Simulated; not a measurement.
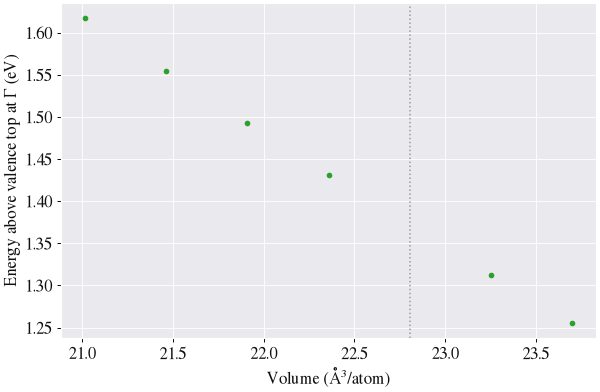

Lowest conduction level at Γ, counted from the valence-band top at Γ. One run is left out (dotted line).

System: ZnCdS2, space group P-4m2 (No. 115), 4 atoms in the cell. The cell is scaled at fixed shape and fractional positions. At 22.36 Å³/atom, a = 3.954 Å, c = 5.719 Å (tetragonal axes). Method: PBE, built-in PAW, no spin polarisation, no spin-orbit coupling, 7×7×5 k mesh, 420 eV cutoff.

| volume | Γ (eV) | pressure (GPa) |
| --- | --- | --- |
| 21.02 Å³/atom | 1.62 | 6.4 |
| 21.46 Å³/atom | 1.55 | 4.7 |
| 21.91 Å³/atom | 1.49 | 3.1 |
| 22.36 Å³/atom | 1.43 | 1.6 |
| 23.25 Å³/atom | 1.31 | −0.8 |
| 23.70 Å³/atom | 1.26 | −1.9 |

Q: Estimate the values at 22.80 Å³/atom.

A: A fit through the other points against the logarithm of the volume gives 1.37 eV at Γ (a straight line). The run itself gives 1.37 eV, within 0.01 eV of the estimate.

LDA, GGA and most meta-GGA functionals understate gaps. The cell comes from a database of computed structures, and whether it is the stable form of this composition wasn't checked. A mesh with an odd division misses points of the zone boundary, where a smaller gap can lie.

Run times: 7 timed runs behind this (PBE single point; inputs of 4 atoms) took 3.8 to 5.9 s of wall time each (median 5 s), on 2 threads of Intel Xeon at 2.7 GHz. Launch command: `dft run input.yaml --threads 2 --pin off --max-ram 5120MiB --backend cpu --events-out ev --progress --plain --runs-dir out`. The hosts were shared, and the program was a development build.
